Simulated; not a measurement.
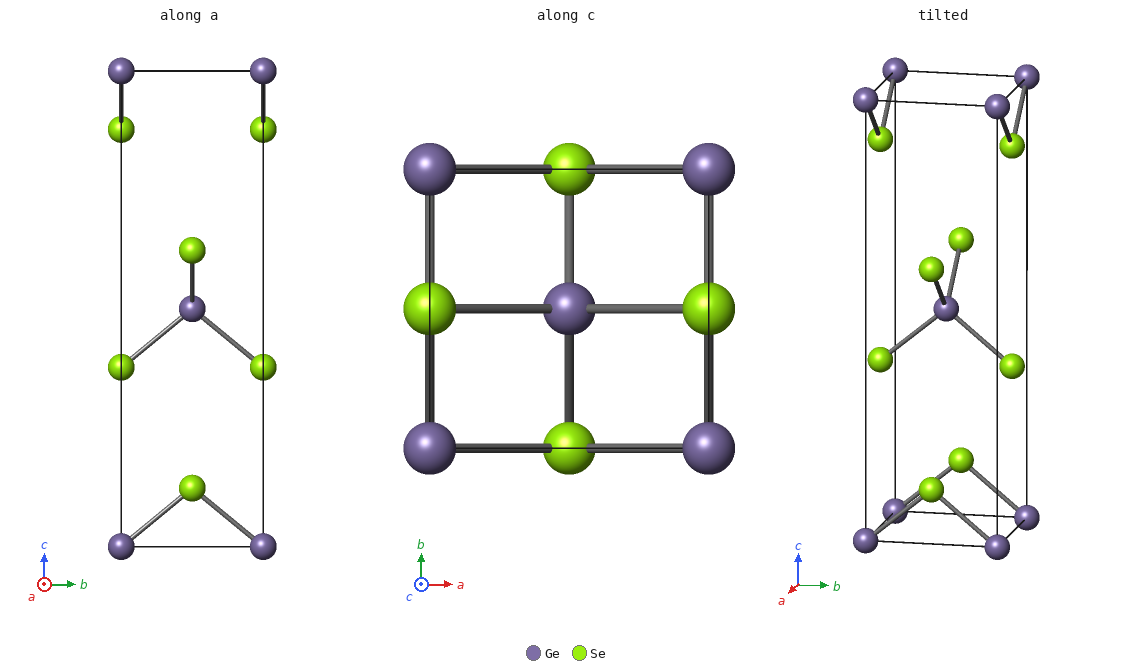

This ball-and-stick model is shown along the a axis, along the c axis and slightly off an axis. The conventional unit cell is outlined; an atom on or near a face, edge or corner is repeated at each equivalent position.

The box has a = 3.72 Å, b = 3.72 Å, c = 12.47 Å, α = 90.00°, β = 90.00°, γ = 90.00°.

Bonding distances used: Ge–Se up to 3.04 Å (cut-off distances).

### Find the formula by counting the atoms in the cell.

GeSe2. The cell holds 2 Ge, 4 Se, counting shared atoms by their share.

### Space group?

P4_2/nmc (No. 137), with Ge on 2a and Se on 4d.

### To which atoms is each Ge bonded?

Each Ge has four Se in a distorted tetrahedral arrangement at about 2.4 Å.

### Give the coordination environment of Se.

Two Ge in a bent arrangement at about 2.4 Å.

### How do the bonded atoms link up through the crystal?

The contacts within bonding distance build GeSe2 layers parallel to (001).

It goes back to a structure listed in the Materials Project, with elements exchanged, so it need not be a known form of the compound. Relaxation method: DFT PBE, scalar-relativistic, plane waves, PAW.

Run time: the PBE cell relaxation behind this (6 atoms in its input) took 12 min (wall time) on one thread of Arm Neoverse N1, with a peak memory of 0.73 GiB. Command: `dft run input.yaml --threads 1 --pin off --max-ram 2560MiB --backend cpu --events-out ev --progress --plain --runs-dir out`. The host was shared with other jobs. The program was a development build.
